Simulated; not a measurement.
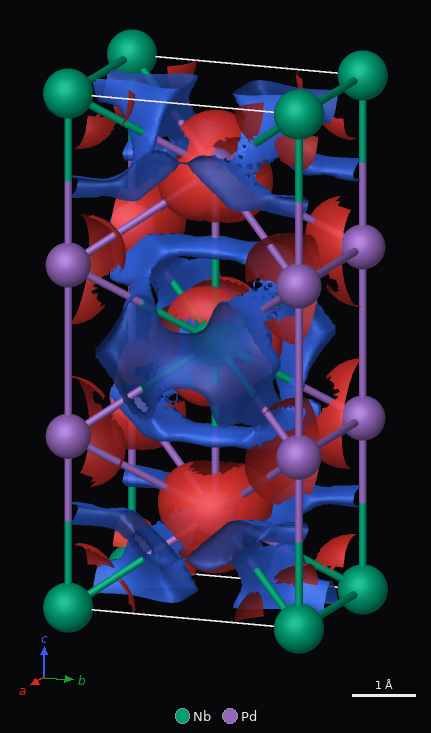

Figure. NbPd$_{2}$. Bonding charge density, ρ(crystal) − Σ ρ(neutral atoms): blue surfaces at +0.06 and red ones at −0.06 e/Å³, in the conventional cell seen slightly off an axis (the regions close to the nuclei are left out). Cores are masked to 1.0 Å (Nb) and 0.9 Å (Pd).

Space group Immm. The cell comes from a database of computed structures, not from a measurement.

Level of theory: DFT PBE, scalar-relativistic, plane waves, PAW.

Core electrons are frozen (PAW), so the fields are smoothed inside the atomic spheres.

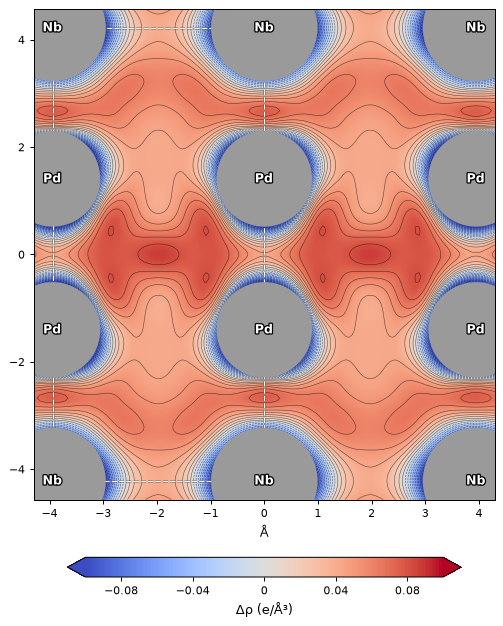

Also shown: a map on the (100) plane of the conventional cell, with grey discs over the atomic cores.

Question: Read the map: where is density gained and where lost?

Answer: Nb–Pd (2.81 Å): Δρ is +0.06 e/Å³ at the midpoint.
Pd–Pd (2.81 Å): Δρ is +0.04 e/Å³ at the midpoint.
Nb–Nb (2.84 Å): Δρ is +0.09 e/Å³ at the midpoint, where it peaks: a build-up of bond charge (this contact isn't in the plane drawn).
Over the whole cell, outside the masked cores, the largest gain, 0.09 e/Å³, lies 1.4 Å from a niobium nucleus, and the largest loss lies at the edge of the masked core of Pd.
In all about 0.45 e an atom is rearranged against the free atoms.
Bader charges: Nb +1.15 and Pd −0.58 e. Among metals such charges hang on how the charge between the atoms is shared out.

Question: Does the calculation give a gap?

Answer: It is a metal at this level of theory.

The run took 59 s on 1 thread of Arm Neoverse N1, with other jobs on the host, peak memory 0.51 GiB.
